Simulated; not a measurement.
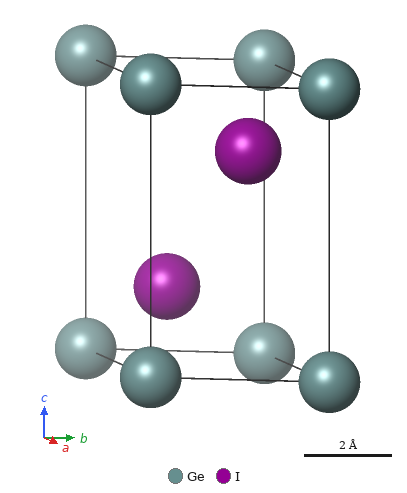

Spheres-only representation of a periodic structure, projected slightly off an axis. The lines enclose the simulation cell; boundary atoms appear with their images.

```
CELL_PARAMETERS angstrom
2.08262 3.60720 0.00000
-2.08262 3.60720 0.00000
0.00000 0.00000 6.84793
ATOMIC_POSITIONS crystal
Ge 0.00000 0.00000 0.00000
I 0.33333 0.33333 0.25000
I 0.66667 0.66667 0.75000
```

Results below were computed with an electronic-structure code, DFT, PAW plane waves, r2SCAN; the settings were plane waves to 500 eV, a 7×7×4 mesh of k-points, Fermi-Dirac smearing of 0.01 eV, no spin polarisation.

How charged are the atoms, by the Bader scheme?

Ge +0.74 e; I -0.37 e.

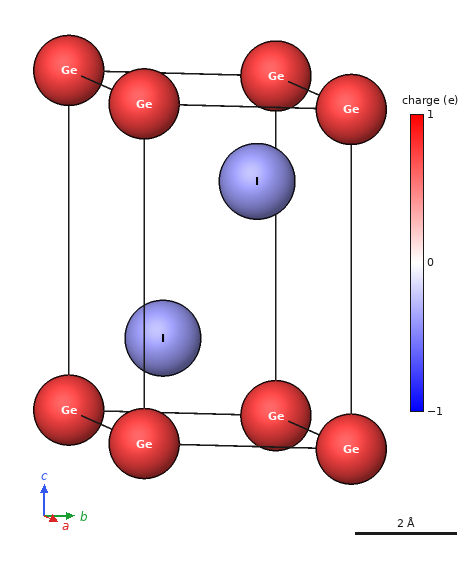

The atoms coloured by those charges.

The structure is a structure as deposited in the Crystallography Open Database, scaled to 102.6 % of the listed volume; no relaxation was done. A calculation with the program used it as input.

Timing: the run behind this (3 atoms in its input) took 43 s (wall time) on one thread (processor not recorded). The program was a development build.
